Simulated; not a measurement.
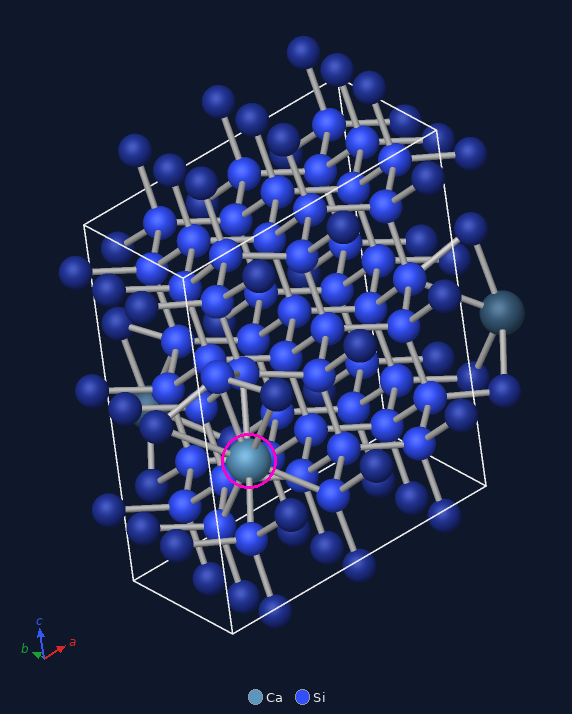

We look at a ball-and-stick model of the crystal slightly off an axis. Atoms at the boundary of the simulation cell (the box) are drawn once for each face, edge or corner they touch. Atoms outside the box are added where they are bonded to one inside, in fainter colours.

Lattice: a = 11.51 Å, b = 11.51 Å, c = 11.51 Å, α = 60.00°, β = 60.00°, γ = 60.00°.

Sticks mark Ca–Si up to 3.73 Å, Si–Si up to 2.58 Å (cut-off distances).

The composition is CaSi53.

Q: Give the crystal system and centring.

A: Base-centred monoclinic.

Q: What is the environment of the ringed atom?

A: It is the only calcium atom in the cell, bonded to seven Si at about 2.8 to 3.1 Å.

Q: Describe the connectivity.

A: The bonds build a three-dimensional framework.

Q: What coordination do the elements have?

A: The bond counts per atom are Si 4 to 5 (mean 4.1).

It goes back to a structure as deposited in the Crystallography Open Database, repeated into a supercell with a point defect put in. The atoms were relaxed in a fixed cell with DFT, PBE, plane-wave PAW, scalar-relativistic.

Time and hardware: a run of the calculation behind this (54 atoms in its input) took 13 min of wall time on 4 threads of Arm Neoverse V1, with a peak memory of 5.1 GiB. The command was `dft run input.yaml --threads 4 --pin off --max-ram 8192MiB --backend cpu --events-out ev --progress --plain --runs-dir out`. The host was shared, and the program was a development build.
